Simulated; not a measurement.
# Al4C3: what the fields show

```
Al C
1.0
    -5.03208    2.90527    0.00000
     1.67736    2.90527    0.00000
     0.83868   -0.48421  -16.74865
Al C
16 12
Direct
  0.26515 0.50000 0.05751
  0.76515 0.00000 0.05751
  0.01515 0.50000 0.55751
  0.51515 0.00000 0.55751
  0.40931 0.50000 0.92246
  0.90931 0.00000 0.92246
  0.65931 0.50000 0.42246
  0.15931 0.00000 0.42246
  0.36841 0.50000 0.67708
  0.86841 0.00000 0.67708
  0.61841 0.50000 0.17708
  0.11841 0.00000 0.17708
  0.72425 0.50000 0.81213
  0.22425 0.00000 0.81213
  0.97425 0.50000 0.31213
  0.47425 0.00000 0.31213
  0.74597 0.50000 0.94243
  0.24597 0.00000 0.94243
  0.99597 0.50000 0.44243
  0.49597 0.00000 0.44243
  0.38759 0.50000 0.79216
  0.88759 0.00000 0.79216
  0.63759 0.50000 0.29216
  0.13759 0.00000 0.29216
  0.69178 0.50000 0.61729
  0.19178 0.00000 0.61729
  0.94178 0.50000 0.11729
  0.44178 0.00000 0.11729
```

Space group Cm; not relaxed (largest force 1.8 eV/Å).

Computed with DFT PBE, scalar-relativistic, plane waves, PAW.

The density is the valence pseudo-density of a PAW calculation; it isn't the true density close to the nuclei.

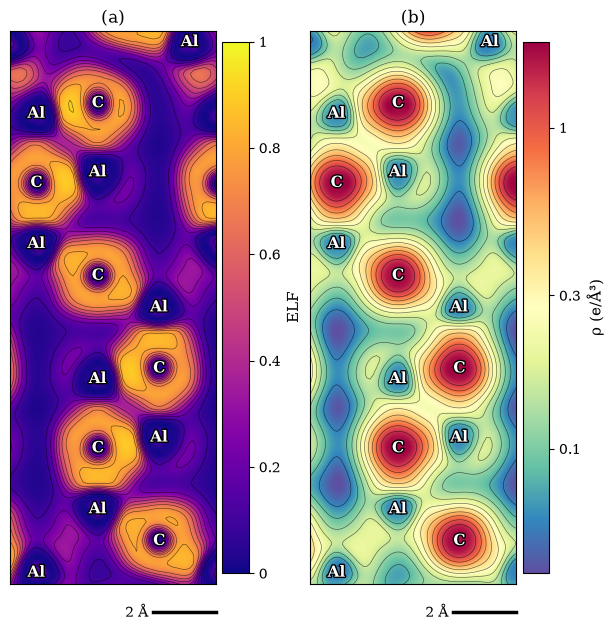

Figure 1. (a) ELF; (b) valence charge density (pseudo) on the (010) plane of the conventional cell.

> Describe what can be read from this map.

Atoms in the plane: Al and C.
Al–C (1.93 Å): ρ at the midpoint is about 0.64 e/Å³; the ELF peaks at about 0.85 in the valence shell of C, 0.8 Å from its nucleus, and is about 0.85 at the midpoint.
Al–C (2.18 Å): ρ is about 0.44 e/Å³ halfway; the ELF peaks at about 0.85 in the valence shell of C, 0.9 Å from its nucleus, and is about 0.80 at the midpoint.
Between the atoms the lowest density in this plane is 0.04 e/Å³.

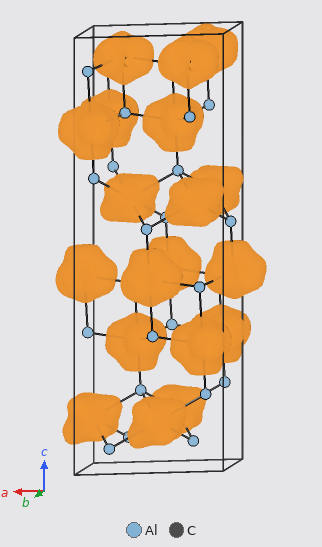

Figure 2. Isosurface of the electron localisation function at 0.75 (orange), seen at an oblique angle. Core shells and regions of very low density are left out. Sticks mark near contacts.

> Describe the localisation domains.

At this value the surface marks out twelve regions on C in which the atom's valence shell and bonds are merged, counted in one cell of 28 atoms. Regions shared between cells count once. Along the contacts the grid gives the following. Al–Al (2.46 Å): the ELF peaks at about 0.65 between the atoms.

> Does the calculation make it a metal, or give it a gap?

It is gapped, with a Kohn–Sham gap of 0.96 eV at the computed k-points (the band edges may lie off the mesh, which would make the gap smaller).

Time and hardware: the PBE single point behind this (14 atoms in its input) took 7.2 s (wall time) on 2 threads of Intel Xeon Platinum 8581C (Emerald Rapids), with a peak memory of 0.57 GiB. Launch command: `dft run input.yaml --threads 2 --pin off --max-ram 5120MiB --backend cpu --events-out ev --progress --plain --runs-dir out`. The host was shared, and the program was a development build.
